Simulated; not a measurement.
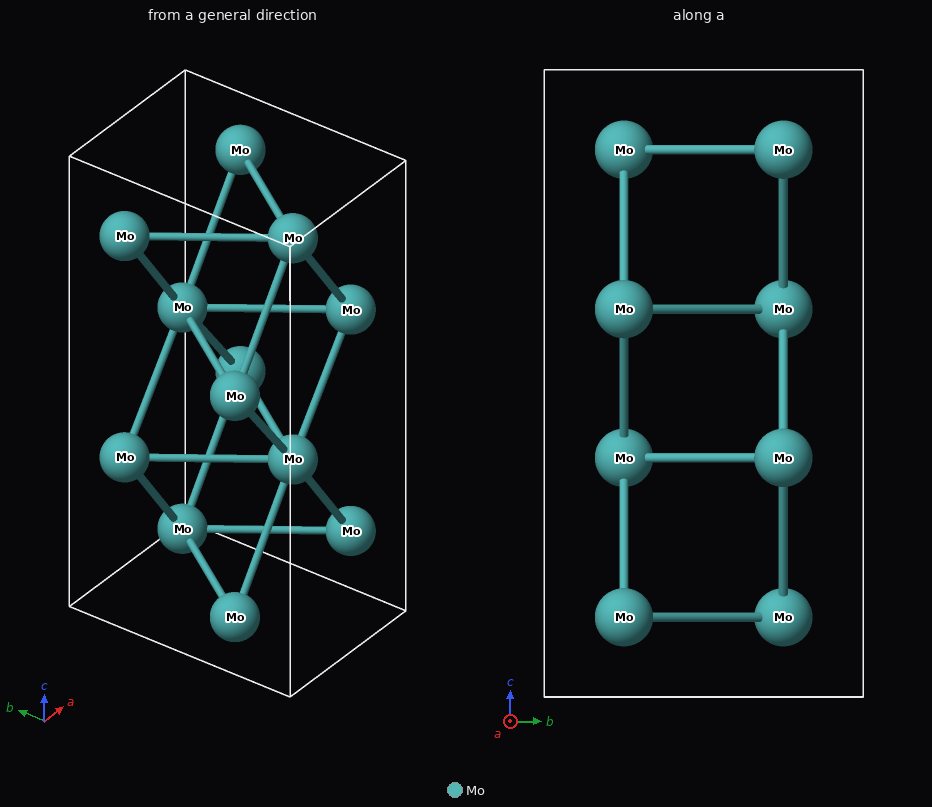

The structure above is drawn in ball-and-stick style and viewed from a general direction and along the a axis. The conventional unit cell is drawn as a box.

Q: Determine the atoms per cell.

A: 8 (molybdenum), counting shared atoms by their share.

Q: What lattice type does the structure have?

A: Base-centred orthorhombic.

Q: What is the Hermann-Mauguin symbol of the space group?

A: Cmme (No. 67), with Mo on 4g and Mo on 4g.

It derives from a structure as deposited in the Crystallography Open Database. The cell was then strained or its atoms displaced on purpose. It was run through an electronic-structure code as a DFT input.

At this level of theory the run's own cell isn't at rest (force components up to 0.8 eV/Å), so its distances can differ from those at equilibrium, the more so the softer the solid.

The LDA single point behind this (4 atoms in its input) needed 21 s of wall time on 2 threads of Arm Neoverse V1, with a peak memory of 0.78 GiB. The host was shared with other jobs. The program was a development build.
